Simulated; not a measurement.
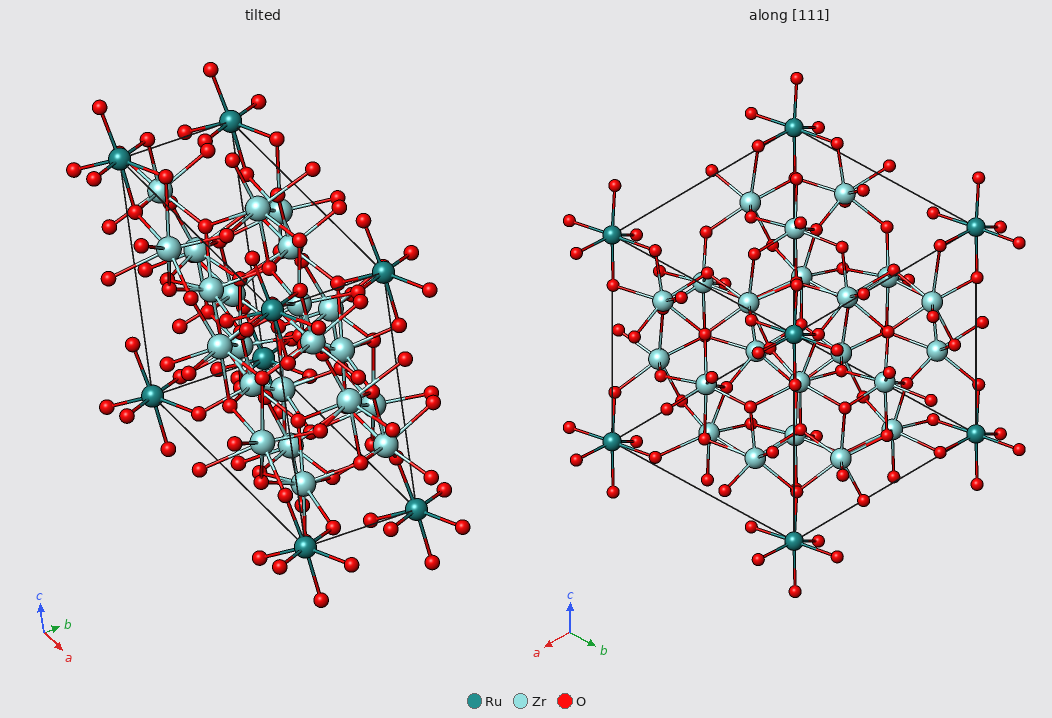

Ball-and-stick drawing of the structure, looking slightly off an axis and along [111]. The parallelepiped is the simulation cell. Some atoms of the next cells are drawn as well.

- The material is Zr15RuO32.
- There is no symmetry operation other than the lattice translations (P1).
- One cell contains 15 Zr, 1 Ru, 32 O, 48 atoms in all.

The structure was taken from a structure listed in the Materials Project, repeated into a supercell with a point defect put in. The atoms were relaxed in a fixed cell with DFT PBE, scalar-relativistic, plane waves, PAW.

Run time: a run of the PBE relaxation behind this (48 atoms in its input) took 8.6 min of wall time on 4 threads of Arm Neoverse V2, with a peak memory of 3 GiB. The host was shared with other jobs. The program was a development build.
